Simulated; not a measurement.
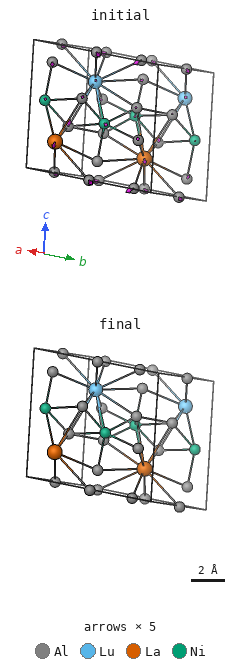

The structure of solid LaLuAl₈Ni₂ (set up in P1) before (top) and after (bottom) a relaxation, at one scale. The purple arrows give the displacements (the part carried along by the change of the cell is left out), 5 times their true length.

Style: ball-and-stick. Shown: the cell of the calculation, from a free direction.

These are results of an electronic-structure code, DFT PBE, scalar-relativistic, plane waves, PAW, not measurements.

Input file:
```yaml
crystal:
  lattice:
    - [-4.0931914229, 0.0, 6.6720675118]
    - [-4.0931914229, 0.0, -6.6720675118]
    - [2.0465957114, -7.7864197331, 0.0]
  atoms:
    - { symbol: Al, position: [0.2495412465, 0.2482982366, -0.0024012139] }
    - { symbol: Al, position: [0.7487136165, 0.7519749243, 0.0013950616] }
    - { symbol: Al, position: [0.499979317, 0.0034017941, -0.0016776028] }
    - { symbol: Al, position: [0.0018528059, 0.5038170765, -0.0001746856] }
    - { symbol: Al, position: [0.8430587127, 0.0883670529, 0.8513003719] }
    - { symbol: Al, position: [0.3339482406, 0.5907293775, 0.8484772582] }
    - { symbol: Al, position: [0.1614490052, 0.9081792538, 0.1438617242] }
    - { symbol: Al, position: [0.6639447754, 0.41231151, 0.15106224] }
    - { symbol: Al, position: [0.6334748399, 0.6869657597, 0.6255467631] }
    - { symbol: Al, position: [0.1341218345, 0.1877498969, 0.6284366243] }
    - { symbol: Al, position: [0.3710244208, 0.3183278783, 0.3714837031] }
    - { symbol: Al, position: [0.8699772484, 0.8189870564, 0.3808499263] }
    - { symbol: Al, position: [0.574341241, 0.124834107, 0.3741812881] }
    - { symbol: Al, position: [0.0662281656, 0.6200748685, 0.3774196122] }
    - { symbol: Al, position: [0.4308824037, 0.8815616253, 0.6217679581] }
    - { symbol: Al, position: [0.9344969214, 0.3809186448, 0.6192605418] }
    - { symbol: Lu, position: [0.5674773246, 0.3153922379, 0.7611323964] }
    - { symbol: Lu, position: [0.0608256387, 0.8108679052, 0.7622714318] }
    - { symbol: La, position: [0.4315403033, 0.6799380254, 0.2406536083] }
    - { symbol: La, position: [0.9368081641, 0.1884527869, 0.2436854195] }
    - { symbol: Ni, position: [0.2389669749, 0.9871594289, 0.455382976] }
    - { symbol: Ni, position: [0.7327972277, 0.4797966873, 0.4553579324] }
    - { symbol: Ni, position: [0.7637782038, 0.0114674311, 0.5437542407] }
    - { symbol: Ni, position: [0.2672032137, 0.5148498085, 0.5525733729] }
basis:
  ecutwfc: 420
kpoints:
  mp_grid: { grid: [4, 4, 4] }
hamiltonian:
  xc: pbe
scf:
  occupations: { method: gaussian, width: 0.05 }
output:
  forces: true
  stress: true
  eigenvalues: true
  write_density: true
  write_potential: true
  elf: true
  volumetric_format: npy
relax:
  adjacent_minimum: "off"
  f_tol: 0.03
  max_steps: 45
  cell: { stress_tol: 0.2 }
```

Run as
```bash
dft run input.yaml --threads 8 --pin off --max-ram 14336MiB --backend cpu --events-out ev --progress --plain --runs-dir out
```

**Summarise the run.**

After 4 accepted moves (5 points after the start) the energy has fallen by 14.9 meV per atom. The largest force component goes from 0.71 to 0.0052 eV/Å. Pressure: 0.04 GPa at the start and −0.01 GPa at the end. The SCF was repeated once at an unchanged geometry on a basis and grid sized afresh for the cell, which shifted the energy by less than 0.05 meV per atom at most. Al2 moves most relative to the cell: 0.14 Å along [1 −1 −1]. By element the largest moves are Al 0.14 Å, La 0.10 Å, Ni 0.07 Å, Lu 0.05 Å. Cell: a = b 7.828 → 7.813 Å (−0.2 %), c 8.051 → 8.078 Å (+0.3 %), γ 116.9° → 116.8°. Volume +0.1 %. Near-neighbour distances that change, for instance: Al16–La20 3.200 → 3.357 Å, Al11–La19 3.009 → 3.134 Å, Al2–Lu17 3.248 → 3.127 Å, Al3–Lu18 3.241 → 3.127 Å. Bond angles that change, for instance: La19–Al7–La20 154.2° → 159.1°, Lu17–Al2–Lu18 77.5° → 81.8°, Lu17–Al4–Lu18 78.4° → 81.8°. Cost: 11 min on 8 threads of Arm Neoverse N1, with other jobs on the host, peak memory 3.3 GiB.

Limits of the set-up: an element that often carries a moment was run without spin polarisation.
